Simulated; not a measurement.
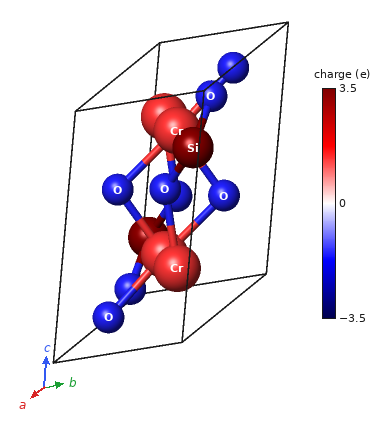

An orthographic ball-and-stick view of the structure, slightly off an axis. The frame is the simulation cell; atoms at its boundary are shown with their periodic copies. The atoms of this Cr₂SiO₄ cell are coloured by their Bader charge.

Results below were computed with DFT, PAW plane waves, r2SCAN; the settings were plane waves to 500 eV, a 6×6×6 grid in reciprocal space, Fermi-Dirac smearing of 0.1 eV, no spin polarisation (a spin-restricted run, not always the ground state).

Question: Describe the charge distribution among the elements.

Answer: Most positive: Si; most negative: O. Charges: about Cr +1.4 e; Si +3.3 e; O -1.5 e.

What is drawn is a structure as deposited in the Crystallography Open Database, scaled to 99.5 % of the listed volume; it hasn't been relaxed. The program was used for an electronic-structure calculation on it.

At this level of theory the cell isn't at rest (stretched, at -10 GPa and force components up to 1.9 eV/Å), so its distances can differ from those at equilibrium, the more so the softer the solid.

The run behind this (14 atoms in its input) took 3.3 min of wall time on one thread (processor not recorded). The program was a development build.
